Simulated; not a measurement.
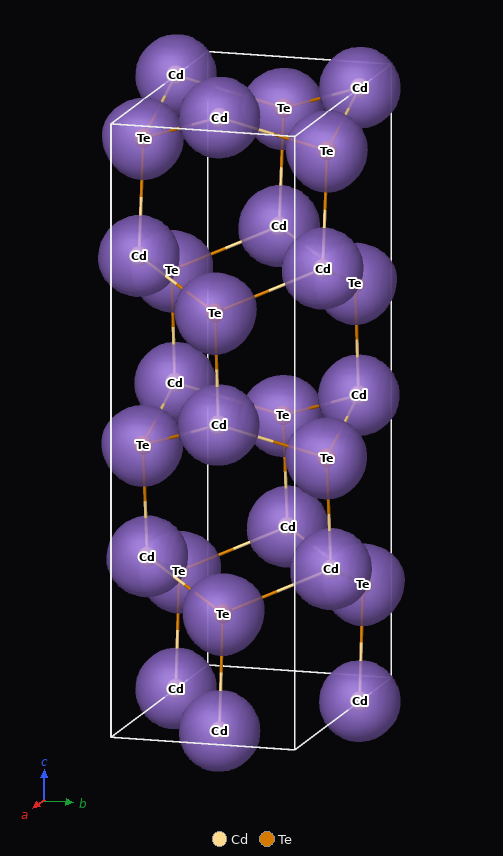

The picture shows: CdTe. Isosurface of the valence charge density (pseudo) at 0.6 e/Å³ (purple), seen slightly off an axis. Sticks mark near contacts.

Space group Cm; a point of a scan over the structure, not its minimum; a cell that goes back to a database of computed crystals (as listed there, or changed since), not necessarily the ambient phase; PAW files of the earlier set (soft_1).

The calculation used an electronic-structure code, DFT PBE, scalar-relativistic, plane waves, PAW.

```
Cd Te
1.0
     0.00000    8.09891    0.00000
    -4.67591    0.00000    0.00000
     0.00000    0.00000   15.33707
Cd Te
8 8
Direct
  0.32827 0.00000 0.00012
  0.82827 0.50000 0.00012
  0.33840 0.00000 0.50012
  0.83840 0.50000 0.50012
  0.12345 0.50000 0.25012
  0.62345 0.00000 0.25012
  0.20988 0.50000 0.75012
  0.70988 0.00000 0.75012
  0.29282 0.00000 0.18738
  0.79282 0.50000 0.18738
  0.37385 0.00000 0.68738
  0.87385 0.50000 0.68738
  0.16976 0.50000 0.43738
  0.66976 0.00000 0.43738
  0.16357 0.50000 0.93738
  0.66357 0.00000 0.93738
```

Question: Which contacts does the surface bridge?

Answer: At this value the density breaks into separate islands; it holds about 80 % of the electrons treated as valence (semicore included). It bridges none of the near contacts. It is pinched off along the sampled Cd–Te (2.85 Å) and Cd–Te (2.89 Å) contacts. On the grid the lowest density along these lines, outside the cores, is 0.32 e/Å³ (Cd–Te, 2.85 Å) and 0.3 e/Å³ (Cd–Te, 2.89 Å).

Cost: the PBE single point behind this (8 atoms in its input) needed 37 s of wall time on 4 threads of Arm Neoverse V2, with a peak memory of 1.3 GiB. Command: `dft run input.yaml --threads 4 --pin off --max-ram 8192MiB --backend cpu --events-out ev --progress --plain --runs-dir out`. The host was shared, and the program was a development build.
